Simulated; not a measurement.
**GeS2: geometry relaxation (part 1 of 2)**

System: GeS2 (P4₂/nmc, 6 atoms in the cell).
Method: DFT, PBE-D4, plane waves, PAW, no spin polarisation.

The structure derives from a Materials Project entry. The geometry comes from this level: PBE. Figures and captions count atoms from 1; the log counts them from 0 in places.

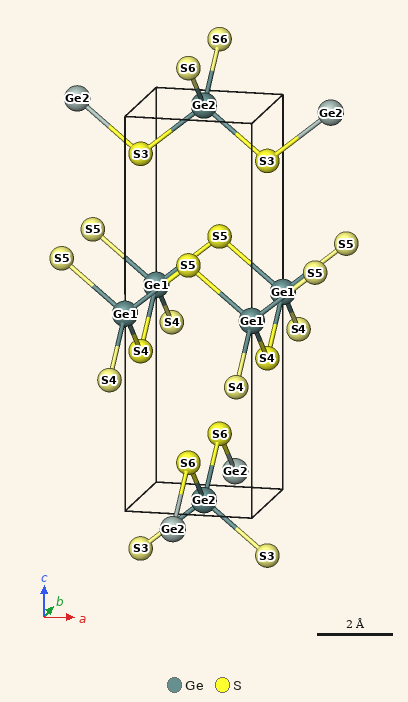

The structure as given in the input (ball-and-stick view of the cell of the calculation, seen slightly off an axis; neighbours outside the cell are drawn fainter; atoms are numbered from 1 in the order of the input). An atom can appear more than once, as a periodic image.

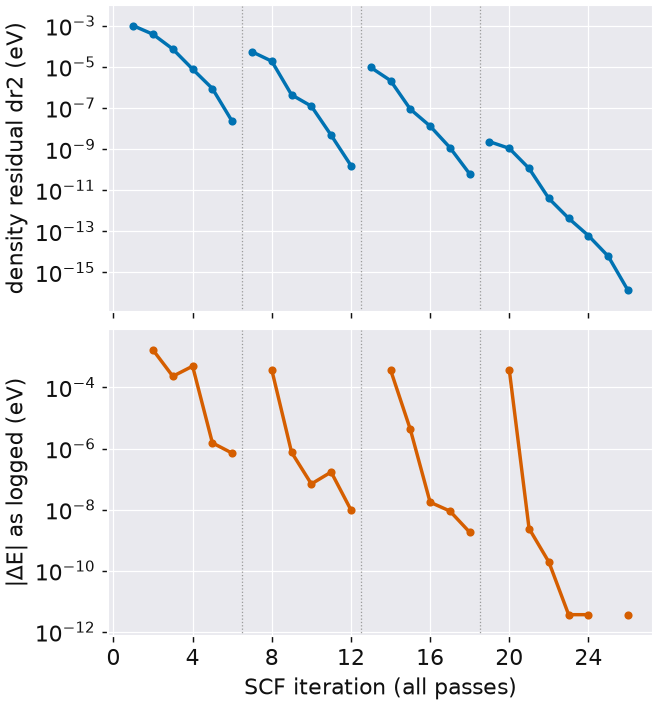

Convergence of the self-consistent field: density residual dr2 and size of the energy change against the SCF iteration. The dotted lines part the SCF passes of the relaxation: geometry steps, rejected trials and re-solves on a re-selected basis. The passes take 6, 6, 6 and 8 iterations.

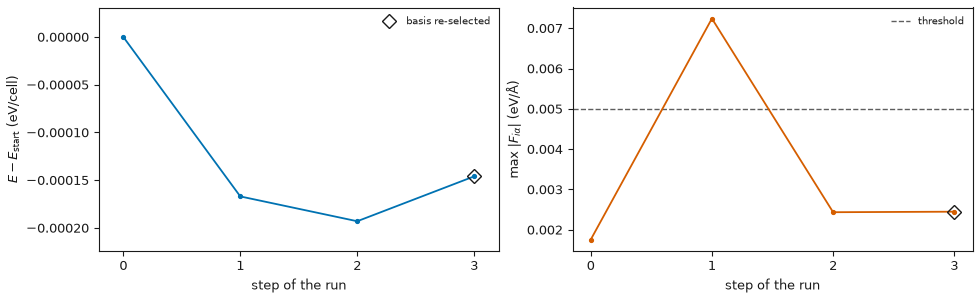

Progress of the relaxation, step by step (the first geometry is step 0 here and step 1 in the log). Over 2 geometry steps the energy falls by 0.2 meV per cell of the calculation. The largest force component goes from 0.0018 to 0.0024 eV/Å. The pressure goes from −0.05 to 0.00 GPa. The largest moves relative to the cell, 0.005 Å, are those of S3, S4, S5 and S6. Ge stays in place. The volume changes by −0.3 %, with a = b stay at 3.488 Å, c 10.831 → 10.789 Å (−0.4 %). The space group stays P4_2/nmc (No. 137). A last SCF at the same geometry on a re-selected plane-wave basis shifts the energy by +0.0 meV per cell of the calculation. (Atoms are counted from 1 in the order of the input.)

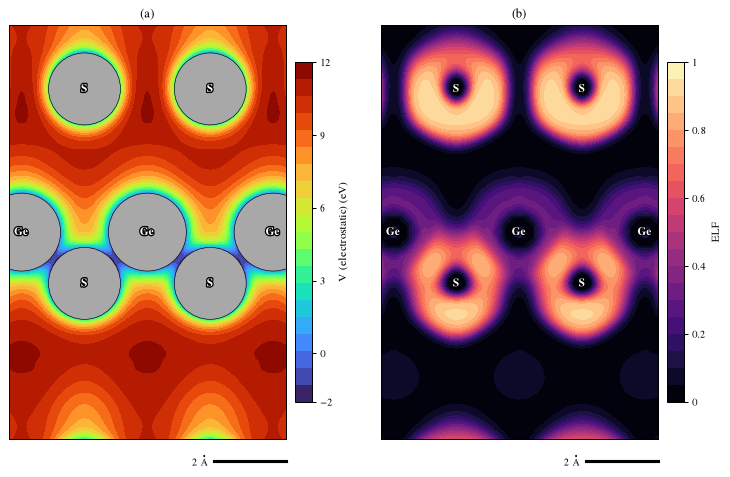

(a) electrostatic potential (local pseudopotential plus Hartree) felt by an electron; (b) ELF on the (010) plane of the conventional cell. Grey discs, where drawn, cover atomic cores. Atoms in the plane: Ge and S. Ge–S (2.25 Å): the ELF is about 0.75 at the midpoint. Outside the cores the potential energy rises away from the atoms and is highest about 1.8 Å from the nearest atoms; outside the discs it spans about 13 eV, and its zero is arbitrary. In a PAW calculation such maps are meaningful between the atoms, not at the nuclei.

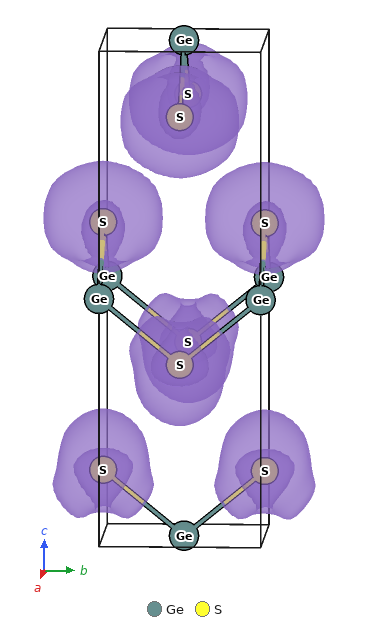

Isosurface of the ELF at 0.7 (purple), seen at an oblique angle. Only the valence region is drawn (cores and ρ < 0.01 e/Å³ removed). Sticks mark near contacts. The outline is the cell set on symmetry axes. Profiles from the grid: Ge–S (2.25 Å): the ELF is about 0.75 at the midpoint.

The input and output of the run follow.

## The input
```yaml
crystal:
  lattice:
    - [3.4875465636, 0.0, 0.0]
    - [0.0, 3.4875465636, 0.0]
    - [0.0, 0.0, 10.8311923916]
  atoms:
    - { symbol: Ge, position: [0.0, 0.0, 0.5] }
    - { symbol: Ge, position: [0.5, 0.5, 0.0] }
    - { symbol: S, position: [0.0, 0.5, 0.8685775513] }
    - { symbol: S, position: [0.0, 0.5, 0.3685775513] }
    - { symbol: S, position: [0.5, 0.0, 0.6314224487] }
    - { symbol: S, position: [0.5, 0.0, 0.1314224487] }
kpoints:
  mp_grid: { grid: [6, 6, 2] }
hamiltonian:
  xc: pbe
  dispersion: d4
scf:
  occupations: { method: fermi_dirac, width: 0.02 }
relax:
  f_tol: 0.005
  cell: {}
output:
  write_density: true
  write_potential: true
  elf: true
  volumetric_format: npy
```

Run as:
```bash
dft run input.yaml --threads 4 --pin off --max-ram 5529MiB --backend cpu --events-out ev --progress --plain --runs-dir out
```

## The program's output
```
Engine: dft, aarch64-unknown-linux-gnu
Pseudopotentials: kind: paw
Pseudopotential: Ge, paw, valence charge 14, recommended cutoff 420 eV (normal), Ge.paw
Pseudopotential: S, paw, valence charge 6, recommended cutoff 420 eV (normal), S.paw
Functional definition: PBE
  parameter kappa = 0.804
  parameter beta = 0.06672455060314922
  exchange = pbe_x(kappa = kappa, mu = beta*pi^2/3)
  correlation = pbe_c(beta = beta)
Crystal: 6 atoms, lattice volume = 131.740 Å³
Basis set: ecut = 420 eV, 2545 PW (Γ), exchange–correlation on 48×48×150 points (8 copies of the dense FFT grid, shifted against one another)
Bands: 32, of which v1, the nominal top of the filled ones, is band 26 counted from 1 (25 counted from 0)
Symmetry: 16 space group operations
Space group: P42/nmc (ITA 137), of the structure as read, at distance tolerance 5.1e-5 Å
k-points: 20 of 72
Non-local potential: Ge, projectors of the file, l = 0: 2, l = 1: 2, l = 2: 3, l = 3: 1
Non-local potential: S, projectors of the file, l = 0: 2, l = 1: 2, l = 2: 2
PAW form: soft (Blöchl's): semilocal exchange-correlation on the pseudo side does not see the compensation charge
PAW one-centre angular grid: Ge, 590 points (default); XC on 64 Gauss nodes
PAW one-centre angular grid: S, 110 points (default); XC on 64 Gauss nodes
Initial density: superposition of atomic densities (neutral atoms: chi_scale 0, normalization atom), corrected by the library's trained network
Initial wavefunctions: pseudopotential atomic-orbital guess
Functional: x = pbe(κ = 0.804, μ = 0.2195149727645171), c = pbe(β = 0.06672455060314922)
SCF iter   1: F=—  HF=-12201.685126 eV  |F-HF|=—  |Δ(HF+E_count)|=         —  Δρ=1.21e-3  dr2=1.01e-3  ethr=1.77e-3  ⟨swp⟩=6.7  Hψ=2893  notcnv=0
preconditioner: auto → Resta (q_TF=auto, 2.337 Å⁻¹)  ε∞=4.7  [insulator: Δε(μ)=1.058 eV  Ē_g=9.519 eV  σ=0.020 eV  W_gap=1.00  n_scr=28 (ndim 8)  ℏωp=18.3 eV  f_vac=0.008  D(μ)=0.00/eV (n_scr^D=0)  ε∞_Penn≈4.7]
SCF iter   2: F=—  HF=-12201.683433 eV  |F-HF|=—  |Δ(HF+E_count)|=   1.69e-3  Δρ=7.06e-4  dr2=3.86e-4  ethr=1.93e-6  ⟨swp⟩=2.0  Hψ=1337  notcnv=0  defer=2
SCF iter   3: F=—  HF=-12201.683665 eV  |F-HF|=—  |Δ(HF+E_count)|=   2.32e-4  Δρ=2.92e-4  dr2=7.38e-5  ethr=7.42e-7  ⟨swp⟩=2.0  Hψ=1012  notcnv=0  defer=2
SCF iter   4: F=—  HF=-12201.684162 eV  |F-HF|=—  |Δ(HF+E_count)|=   4.97e-4  Δρ=9.63e-5  dr2=7.81e-6  ethr=1.42e-7  ⟨swp⟩=2.0  Hψ=925  notcnv=0  defer=2
SCF iter   5: F=—  HF=-12201.684161 eV  |F-HF|=—  |Δ(HF+E_count)|=   1.53e-6  Δρ=3.09e-5  dr2=8.84e-7  ethr=1.50e-8  ⟨swp⟩=2.0  Hψ=1113  notcnv=0  defer=2
SCF iter   6: F=-12201.684161 eV  HF=-12201.684161 eV  |F-HF|=4.58e-8  |Δ(HF+E_count)|=   7.06e-7  Δρ=3.62e-6  dr2=2.24e-8  ethr=1.92e-10  ⟨swp⟩=6.0  Hψ=4238  notcnv=0
SCF 1 converged in 6 iterations: F = -12201.684161 eV  dr2 = 2.24e-8
  greatest PAW one-centre occupation: 0.998 electrons in one spin orbital (limit 2), on the Ge atom at site 1 (counted from 0), in its partial waves of l = 2
relax step   1: F+E_penalty+E_count = -12201.68416140 eV  Δ(F+E_penalty+E_count) = +0.000e0 eV  max|allowed force component| = 1.755e-3 eV/Å  Δτ_max = 0.0000 Å  P = -0.055 GPa  Ω = 131.740 Å³  (6 SCF iters, dr2 threshold 1.00e-7 eV, accepted)
Crystal: 6 atoms, lattice volume = 131.284 Å³
Basis set: ecut = 420 eV, 2537 PW (Γ), exchange–correlation on 48×48×150 points (8 copies of the dense FFT grid, shifted against one another)
Initial density: handed on by an earlier stage of this run
Initial wavefunctions: those handed on with the density
iter 1 solved again at ethr=1.13e-7 eV; its pass at ethr=3.10e-3 eV (dr2=5.86e-5 eV) is discarded
SCF iter   1: F=—  HF=-12201.683949 eV  |F-HF|=—  |Δ(HF+E_count)|=         —  Δρ=2.84e-4  dr2=5.47e-5  ethr=1.13e-7  ⟨swp⟩=3.0  Hψ=3299  notcnv=0
preconditioner: auto → Resta (q_TF=auto, 2.338 Å⁻¹)  ε∞=4.7  [insulator: Δε(μ)=1.059 eV  Ē_g=9.522 eV  σ=0.020 eV  W_gap=1.00  n_scr=28 (ndim 8)  ℏωp=18.3 eV  f_vac=0.007  D(μ)=0.00/eV (n_scr^D=0)  ε∞_Penn≈4.7]
SCF iter   2: F=—  HF=-12201.684327 eV  |F-HF|=—  |Δ(HF+E_count)|=   3.78e-4  Δρ=1.60e-4  dr2=1.89e-5  ethr=1.05e-7  ⟨swp⟩=1.0  Hψ=640  notcnv=0
SCF iter   3: F=—  HF=-12201.684328 eV  |F-HF|=—  |Δ(HF+E_count)|=   7.54e-7  Δρ=1.77e-5  dr2=4.39e-7  ethr=3.64e-8  ⟨swp⟩=2.6  Hψ=1176  notcnv=0
SCF iter   4: F=—  HF=-12201.684327 eV  |F-HF|=—  |Δ(HF+E_count)|=   6.93e-8  Δρ=1.01e-5  dr2=1.23e-7  ethr=8.44e-10  ⟨swp⟩=2.0  Hψ=1045  notcnv=0
iter 5 did not close the SCF: its close was put off for the readings that it lacked (scf_convergence_deferred on its scf_iter line)
SCF iter   5: F=-12201.684328 eV  HF=-12201.684328 eV  |F-HF|=8.01e-9  |Δ(HF+E_count)|=   1.70e-7  Δρ=1.88e-6  dr2=4.74e-9  ethr=2.37e-10  ⟨swp⟩=2.0  Hψ=960  notcnv=0
SCF iter   6: F=-12201.684328 eV  HF=-12201.684328 eV  |F-HF|=4.46e-10  |Δ(HF+E_count)|=   9.79e-9  Δρ=3.38e-7  dr2=1.59e-10  ethr=9.11e-12  ⟨swp⟩=5.0  Hψ=3466  notcnv=0
SCF 2 converged in 6 iterations: F = -12201.684328 eV  dr2 = 1.59e-10
relax step   2: F+E_penalty+E_count = -12201.68432762 eV  Δ(F+E_penalty+E_count) = -1.662e-4 eV  max|allowed force component| = 7.240e-3 eV/Å  Δτ_max = 0.0045 Å  P = +0.006 GPa  Ω = 131.284 Å³  energy of the carried Pulay correction = +4.712e-5 eV  (6 SCF iters, dr2 threshold 2.97e-8 eV, accepted)
Crystal: 6 atoms, lattice volume = 131.294 Å³
iter 1 solved again at ethr=2.18e-8 eV; its pass at ethr=3.10e-3 eV (dr2=1.13e-5 eV) is discarded
SCF iter   1: F=—  HF=-12201.683980 eV  |F-HF|=—  |Δ(HF+E_count)|=         —  Δρ=7.30e-5  dr2=9.43e-6  ethr=2.18e-8  ⟨swp⟩=3.0  Hψ=3254  notcnv=0
preconditioner: auto → Resta (q_TF=auto, 2.338 Å⁻¹)  ε∞=4.7  [insulator: Δε(μ)=1.058 eV  Ē_g=9.522 eV  σ=0.020 eV  W_gap=1.00  n_scr=28 (ndim 8)  ℏωp=18.3 eV  f_vac=0.007  D(μ)=0.00/eV (n_scr^D=0)  ε∞_Penn≈4.7]
SCF iter   2: F=—  HF=-12201.684358 eV  |F-HF|=—  |Δ(HF+E_count)|=   3.78e-4  Δρ=3.87e-5  dr2=2.16e-6  ethr=1.81e-8  ⟨swp⟩=2.0  Hψ=778  notcnv=0
SCF iter   3: F=—  HF=-12201.684354 eV  |F-HF|=—  |Δ(HF+E_count)|=   4.26e-6  Δρ=8.57e-6  dr2=8.78e-8  ethr=4.15e-9  ⟨swp⟩=2.0  Hψ=843  notcnv=0
SCF iter   4: F=—  HF=-12201.684354 eV  |F-HF|=—  |Δ(HF+E_count)|=   1.75e-8  Δρ=3.56e-6  dr2=1.32e-8  ethr=1.69e-10  ⟨swp⟩=2.0  Hψ=1092  notcnv=0
iter 5 did not close the SCF: its close was put off for the readings that it lacked (scf_convergence_deferred on its scf_iter line)
SCF iter   5: F=-12201.684354 eV  HF=-12201.684354 eV  |F-HF|=1.57e-9  |Δ(HF+E_count)|=   8.99e-9  Δρ=1.15e-6  dr2=1.19e-9  ethr=2.55e-11  ⟨swp⟩=2.0  Hψ=1078  notcnv=0
SCF iter   6: F=-12201.684354 eV  HF=-12201.684354 eV  |F-HF|=3.64e-12  |Δ(HF+E_count)|=   1.82e-9  Δρ=2.26e-7  dr2=6.20e-11  ethr=2.29e-12  ⟨swp⟩=4.7  Hψ=3266  notcnv=0
SCF 3 converged in 6 iterations: F = -12201.684354 eV  dr2 = 6.20e-11
relax step   3: F+E_penalty+E_count = -12201.68435413 eV  Δ(F+E_penalty+E_count) = -2.651e-5 eV  max|allowed force component| = 2.436e-3 eV/Å  Δτ_max = 0.0001 Å  P = +0.005 GPa  Ω = 131.294 Å³  energy of the carried Pulay correction = +4.650e-5 eV  (6 SCF iters, dr2 threshold 7.57e-9 eV, accepted)
Initial wavefunctions: pseudopotential atomic-orbital guess (no wavefunctions were taken with the density)
iter 1 solved again at ethr=1.76e-7 eV; its pass at ethr=3.10e-3 eV (dr2=9.16e-5 eV) is discarded
```

The PBE-D4 relaxation behind this (6 atoms in its input) needed 6.5 s on 4 threads of Arm Neoverse V1, with a peak memory of 0.48 GiB. The host was shared, so the time is rough. The program was a development build.
